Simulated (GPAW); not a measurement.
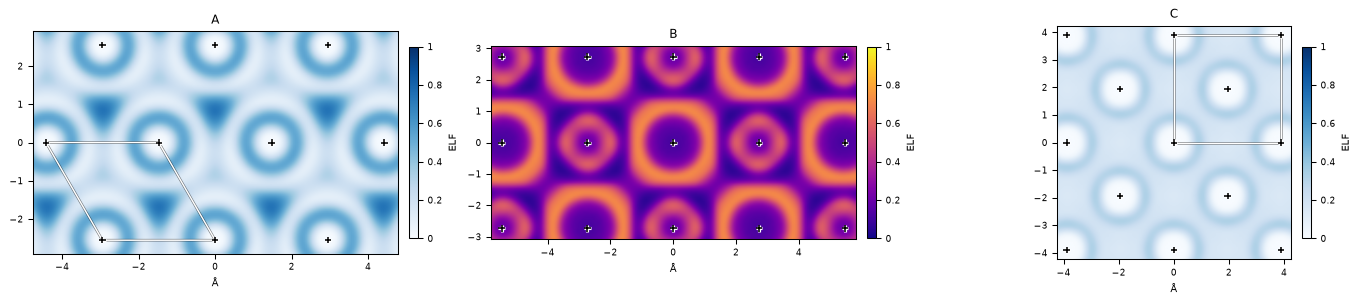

The electron localisation function of 3 systems, each on a plane through atoms (crosses mark nuclei in the plane).

These are results of Kohn-Sham DFT of a periodic cell, PBE, GPAW PAW data sets (gpaw-data 1.2.1) in GPAW 26.7.0, not measurements.

System 1: Pd, the (010) plane of the conventional cell. Space group Fm-3m; computed pressure about 7 GPa in this cell.

System 2: ScAs, the (010) plane of the conventional cell. Space group Fm-3m.

System 3: Ti, the (001) plane of the conventional cell. Space group P6₃/mmc.

```yaml
crystal:
  lattice:
    - [2.95000, 0.00000, 0.00000]
    - [-1.47500, 2.55477, 0.00000]
    - [0.00000, 0.00000, 4.68000]
  atoms:
    - { symbol: Ti, position: [0.66667, 0.33333, 0.75000] }
    - { symbol: Ti, position: [0.33333, 0.66667, 0.25000] }
```

**Which map belongs to which system?**

Panel A is system 3, Ti: the plane holds Ti. Ti–Ti (2.95 Å): the ELF is about 0.25 at the midpoint (no shared electron pair shows on this line). Panel B is system 2, ScAs: the plane holds As and Sc. Sc–As (2.73 Å): the ELF peaks at about 0.70 in the valence shell of As, 1.1 Å from its nucleus, and is about 0.45 at the midpoint. Panel C is system 1, Pd: the plane holds Pd. Pd–Pd (2.75 Å): the ELF is about 0.20 at the midpoint (no shared electron pair shows on this line).

Cost: 3 timed runs behind this (PBE single point) took 12 to 41 s of wall time each, on one thread of Arm Neoverse V1 or Arm Neoverse V2. The hosts were shared with other jobs.
